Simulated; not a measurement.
Given this structure:

```xyz
6
Lattice="3.6946 0.0000 0.0000 -1.8473 3.1996 0.0000 0.0000 0.0000 9.0498" Properties=species:S:1:pos:R:3 pbc="T T T"
Zr    0.0000    2.1331    6.1255
S     0.0000    2.1331    1.2458
Zr    0.0000    0.0000    0.0923
S     0.0000    0.0000    4.2624
Zr    1.8473    1.0665    3.1089
S     1.8473    1.0665    7.2790
```

Work out the structure from the coordinates.

Answer. Its composition is ZrS. The atoms follow space group R3m (No. 160); the Bravais lattice is rhombohedral (trigonal R). The cell comprises 3 formula units: 3 Zr, 3 S. The polyhedra are ZrS6 octahedra; they share corners and edges. Each Zr has six S in a distorted octahedral arrangement at 2.43 to 2.83 Å. S is coordinated by six Zr in a distorted octahedral arrangement at 2.43 to 2.83 Å. Not all metal-metal contacts are counted. The bonds build a three-dimensional framework.

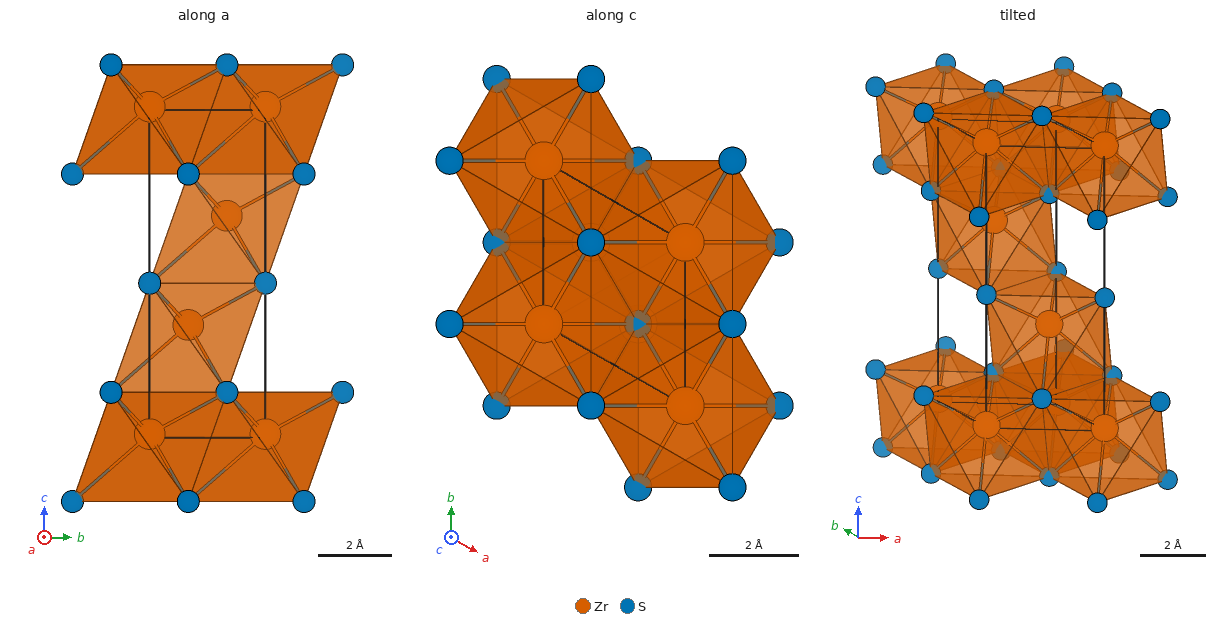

The structure above is drawn in polyhedral style and viewed along the a axis, along the c axis and slightly off an axis. Atoms at the boundary of the conventional unit cell (the box) are drawn once for each face, edge or corner they touch. Some atoms of the next cells are drawn as well. Colours: zirconium orange, sulfur blue.

The structure was taken from a structure as deposited in the Crystallography Open Database. The cell was then strained or its atoms displaced on purpose. It went into a calculation with the program.

At this level of theory the run's own cell isn't at rest (compressed, at 7 GPa and force components up to 2.3 eV/Å), so its distances can differ from those at equilibrium, the more so the softer the solid.

The r2SCAN single point behind this (2 atoms in its input) took 16 s of wall time on 2 threads of Intel Xeon 6975P-C (Granite Rapids), with a peak memory of 0.94 GiB. The command was `dft run input.yaml --threads 2 --pin off --max-ram 5120MiB --backend cpu --events-out ev --progress --plain --runs-dir out`. The host was shared, and the program was a development build.
